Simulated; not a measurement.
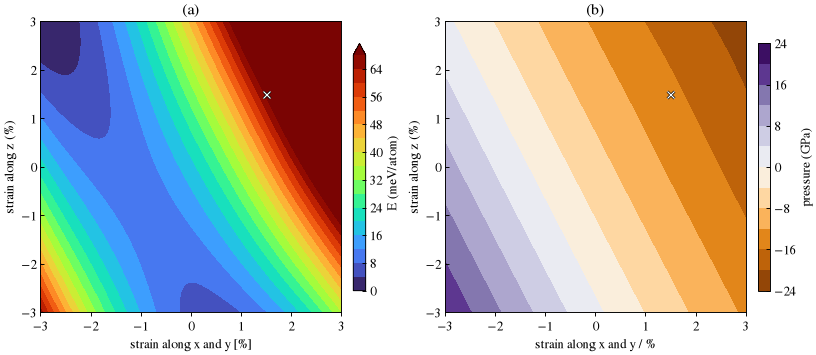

Pt (Im-3m, No. 229; 1 atom in the cell). The cell is strained homogeneously, by one strain along x and y and another along z, with fractional coordinates fixed (x, y and z along the cube axes). The first coordinate is: strain along x and y; the second: strain along z. The scan uses a 5 × 5 grid. At 1 point there is no value. Points are written as (first, second). Energies: meV/atom, counted from the lowest grid point. The reference cell is the one listed in the database, not relaxed at this level. All numbers below come from DFT r2SCAN, scalar-relativistic, plane waves, PAW. Settings: cutoff 500 eV, k-mesh 22×22×22, gaussian smearing 0.15 eV, no spin polarisation.

Panel (a) is the energy; panel (b) is the computed pressure, in GPa.

The picture shows filled contours, crosses at grid points without a value, one colour for all values above the top of the scale. Between grid points the surface is interpolated.

**How does the pressure vary over the map, and what is it at the lowest grid point?**

It runs from −21.8 GPa at (3.0 %, 3.0 %) to 19.8 GPa at (−3.0 %, −3.0 %). At the lowest grid point, (−3.0 %, 3.0 %), it is 0.9 GPa. That point lies on the edge of the scan.

| strain along z ↓, strain along x and y → | −3.0 | −1.5 | 0.0 | 1.5 | 3.0 |
| --- | --- | --- | --- | --- | --- |
| 3.0 | 0.9 | −6.5 | −12.6 | −17.7 | −21.8 |
| 1.5 | 5.0 | −3.0 | −9.7 | – | −19.9 |
| 0.0 | 9.6 | 0.8 | −6.5 | −12.6 | −17.7 |
| −1.5 | 14.5 | 5.0 | −3.0 | −9.7 | −15.3 |
| −3.0 | 19.8 | 9.5 | 0.8 | −6.5 | −12.6 |
